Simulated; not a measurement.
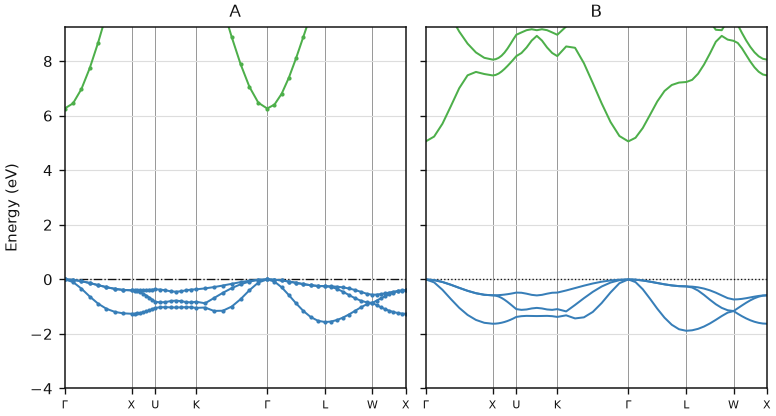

Band structures of two compounds with space group Fm-3m and 2 atoms in the cell that differ in one element, each in its own cell. Zero is the valence-band top, or the Fermi level for a metal. Computed with an electronic-structure code: DFT, PBE, all-electron LAPW, scalar-relativistic, no spin polarisation.

Question: Which panel is which compound? They are NaF and NaCl.

Answer: A is NaF; B is NaCl. Gaps along the path: NaF 6.27 eV (direct), at 12.5 Å³ per atom; NaCl 5.06 eV (direct), at 22.7 Å³ per atom. Going from F to the heavier Cl narrows the gap by 1.21 eV.

Run times: of two timed runs behind this (inputs of 2 atoms), the shorter took 6.7 s of wall time and the longer 7.8 s, on one thread (processor not recorded). The program was a development build.
